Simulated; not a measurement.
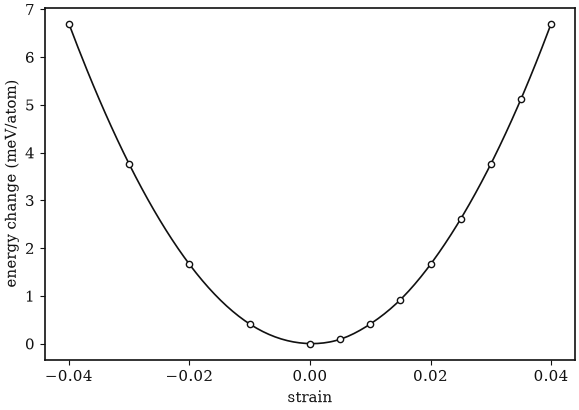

Plotted: energy change against strain.

How it was computed, with an electronic-structure code: homogeneous strain of a crystal along one Voigt pattern with engineering shear, fractional coordinates fixed, by plane-wave density functional theory with PAW datasets, free energies less that of the undisturbed cell, pressure positive in compression; scalar-relativistic. Level: PBE, no spin polarisation.

Q: For which of these solids was it computed?
A. SiNi₃, Pm-3m (No. 221), 10.8 Å³/atom, strain pattern [0, 0, 0, 0, 1, 0]
B. BAs, F-43m (No. 216), 13.9 Å³/atom, strain pattern [0, 1, 0, 0, 0, 0]
C. SrTiO₃, Pm-3m (No. 221), 12.2 Å³/atom, strain pattern [0, 0, 0, 1, 0, 0]
D. ZnO, P6_3mc (No. 186), 12.3 Å³/atom, strain pattern [0, 0, 0, 1, 0, 0]

A: C, SrTiO₃: energy change from 0.00 meV/atom to 6.70 meV/atom. The others give: SiNi₃, energy change from 0.00 meV/atom to 15.94 meV/atom; BAs, energy change from 0.00 meV/atom to 19.27 meV/atom; ZnO, energy change from 0.00 meV/atom to 3.13 meV/atom.

For SiNi₃, limits of the calculation: no spin polarisation, a magnetic state may lie lower.

Time and hardware: 35 of the runs behind this (PBE single point; inputs of 2 to 5 atoms) took 1.1 to 43 s of wall time each (median 9.7 s), on one thread of various Intel Xeon processors. The hosts were shared with other jobs. The program was a development build.
